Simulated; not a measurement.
BePd: several calculations on one system

**1. Relaxation**

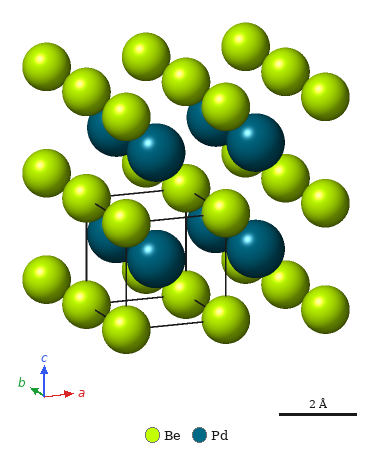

A crystal of BePd (set up in P4/mmm), before the relaxation. The picture is a spheres-only view of the cell of the calculation, repeated 2 × 2 × 2 with one cell outlined, seen slightly off an axis.

Case: uniaxial strain along c of +2.0 %; a, b and atoms relaxed.

These are results of an electronic-structure code, DFT PBE, scalar-relativistic, plane waves, PAW, not measurements.

Input
```yaml
crystal:
  lattice:
    - [2.8146115386, 0.0, 0.0]
    - [0.0, 2.8146115386, 0.0]
    - [0.0, 0.0, 2.8853304215]
  atoms:
    - { symbol: Be, position: [0.0, 0.0, 0.0] }
    - { symbol: Pd, position: [0.5, 0.5, 0.5] }
basis:
  ecutwfc: 420
kpoints:
  mp_grid: { grid: [14, 14, 14] }
hamiltonian:
  xc: pbe
scf:
  occupations: { method: gaussian, width: 0.1 }
output:
  forces: true
  stress: true
  eigenvalues: true
relax:
  adjacent_minimum: "off"
  f_tol: 0.008
  max_steps: 40
  cell: { stress_tol: 0.015, fix: [c, angles] }
```

Q: Predict the outcome.

A: After 2 accepted moves (3 points after the start) the energy has fallen by 0.5 meV per atom. All forces vanish by symmetry, so only the cell relaxes. The pressure goes from −1.66 to −0.13 GPa. The SCF was repeated once at an unchanged geometry on a basis and grid sized afresh for the cell, which shifted the energy by less than 0.05 meV per atom at most. The atoms keep their places relative to the cell (all moves are under 0.005 Å). Cell: a = b 2.815 → 2.802 Å (−0.4 %), c unchanged at 2.885 Å. Volume −0.9 %. Near-neighbour distances that change, for instance: Pd2–Pd2 2.815 → 2.802 Å, Be1–Pd2 2.458 → 2.451 Å. The space group stays P4/mmm (No. 123). The run took roughly 30 core-seconds on a shared host.

**2. Relaxation**

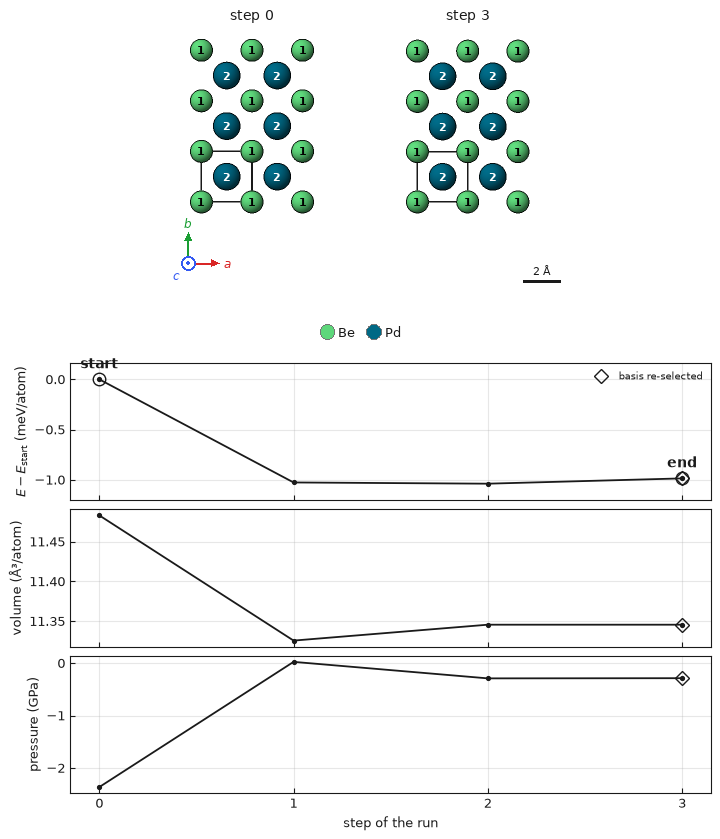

First and last geometry of a relaxation of crystalline BePd (set up in P4/mmm), with the history of the run. The picture is a spheres-only view of the cell of the calculation, repeated 2 × 3 × 1 with one cell outlined, seen along the c axis.

Case: uniaxial strain along c of +3.0 %; a, b and atoms relaxed.

The calculation used an electronic-structure code, DFT PBE, scalar-relativistic, plane waves, PAW.

The input:
```yaml
crystal:
  lattice:
    - [2.8075396504, 0.0, 0.0]
    - [0.0, 2.8075396504, 0.0]
    - [0.0, 0.0, 2.9136179747]
  atoms:
    - { symbol: Be, position: [0.0, 0.0, 0.0] }
    - { symbol: Pd, position: [0.5, 0.5, 0.5] }
basis:
  ecutwfc: 420
kpoints:
  mp_grid: { grid: [14, 14, 14] }
hamiltonian:
  xc: pbe
scf:
  occupations: { method: gaussian, width: 0.1 }
output:
  forces: true
  stress: true
  eigenvalues: true
relax:
  adjacent_minimum: "off"
  f_tol: 0.008
  max_steps: 40
  cell: { stress_tol: 0.015, fix: [c, angles] }
```

> What do the curves and the structures tell?

It converged. No atom moves by more than 0.005 Å relative to the cell. The volume changes by −1.2 %, with a = b 2.808 → 2.791 Å (−0.6 %), c unchanged at 2.914 Å. Among the contacts that change: Pd2–Pd2 2.808 → 2.791 Å, Be1–Pd2 2.462 → 2.453 Å. The space group stays P4/mmm (No. 123). After 2 accepted moves (3 points after the start) the energy has fallen by 1.0 meV per atom. All forces vanish by symmetry, so only the cell relaxes. The pressure goes from −2.36 to −0.29 GPa. At 1 point the geometry stayed and the basis and grid were re-selected for the new cell (energy shift of 0.1 meV per atom at most each time). The run took of the order of 30 core-seconds on a shared host.

**3. Series**

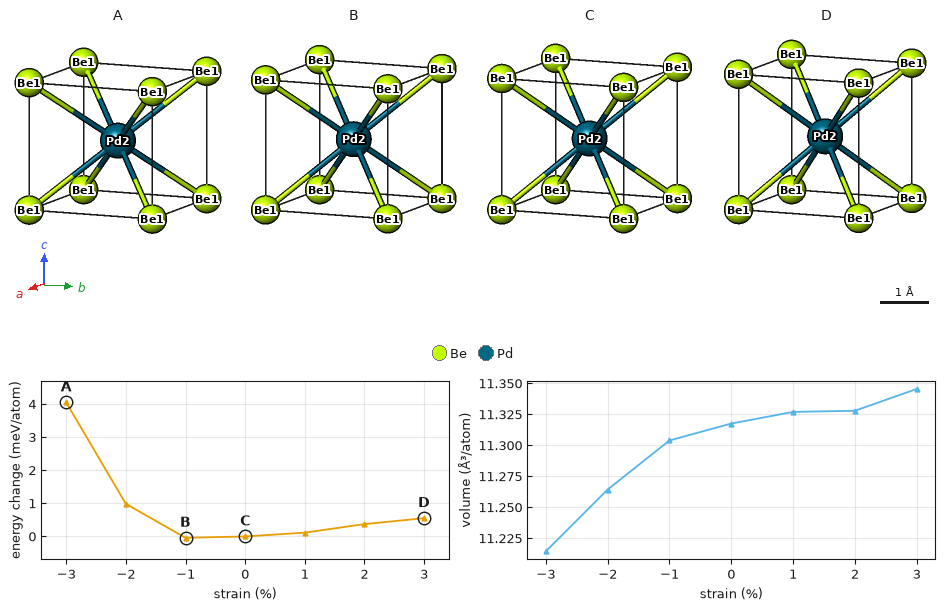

Members of a series of calculations on solid BePd (set up in Pm-3m), marked on the first curve. Style: ball-and-stick. Shown: the cell of the calculation, slightly off an axis.

These are results of DFT PBE, scalar-relativistic, plane waves, PAW, not measurements. Settings: plane-wave cutoff 420 eV; k-point mesh 14 × 14 × 14; occupations gaussian; smearing width 0.1 eV; no spin polarisation.

Q: Which kind of strain is it, and how does the structure respond?

A: Uniaxial strain along c; a, b and atoms relaxed. A (strain −3.0 %): energy change 4.0 meV/atom, volume 11.21 Å³ per atom. B (strain −1.0 %): energy change 0.0 meV/atom, volume 11.30 Å³ per atom. C (strain 0.0 %): energy change 0.0 meV/atom, volume 11.32 Å³ per atom. D (strain 3.0 %): energy change 0.6 meV/atom, volume 11.35 Å³ per atom. The rest compares A with D. The volume changes by +1.2 %, with a = b 2.859 → 2.791 Å (−2.4 %), c 2.744 → 2.914 Å (+6.2 %). Among the bonded contacts that change: Pd–Pd 2.744 → 2.914 Å, Pd–Pd 2.859 → 2.791 Å, Be–Pd 2.443 → 2.453 Å.
